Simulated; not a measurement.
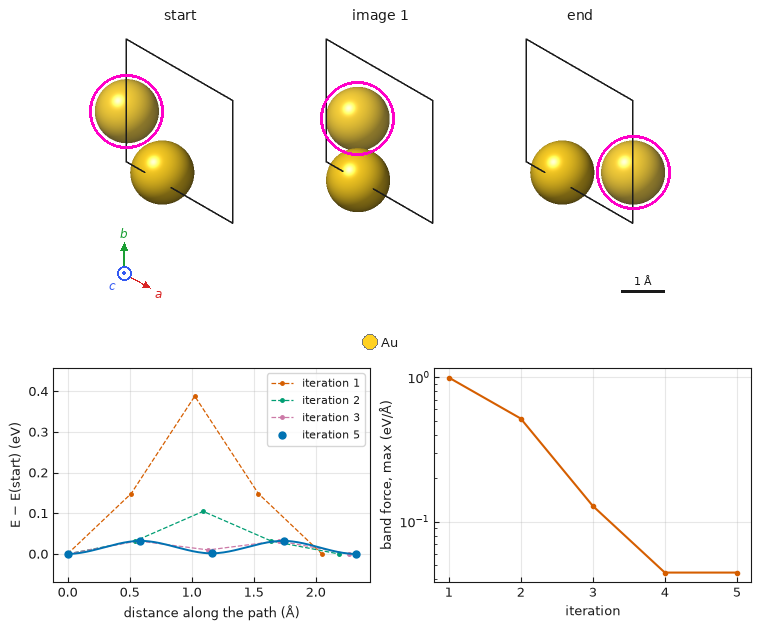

NEB run on a 2-atom cell of Au (set up in P6_3/mmc). Images are numbered from 0 (start) to 4 (end). The plot follows the band through its iterations. Style: spheres-only. Shown: the simulation cell (origin moved), along the c axis. The moving atom is ringed, with any periodic copies.

Level of theory: DFT, PBE, PAW with the program's default frozen-core files, scalar-relativistic. Settings: plane-wave cutoff 420 eV; k-point mesh 9 × 9 × 5; Fermi-Dirac smearing 0.05 eV; 3 movable images; climbing image.

### Judge this run.

The run is converged, with reservations. The band converged in 5 iterations. The largest component of the band force went from 1 to 0.044 eV/Å. The climbing image converged on the top of the path. The first iteration put the highest image at 0.388 eV. The barrier is about 0.032 eV in both directions, with image 1 at the top; the ends have the same energy. The profile has 2 maxima (images 1, 3) with a dip at image 2 (0.001 eV), so the process runs in steps.

Timing: the run behind this (2 atoms in its input) took 3.9 min on 4 threads of Arm Neoverse N1, with a peak memory of 1 GiB. Command: `dft run input.yaml --threads 4 --pin off --max-ram 4096MiB --backend cpu --events-out ev --progress --plain --runs-dir out`. The host was shared, and the program was a development build.
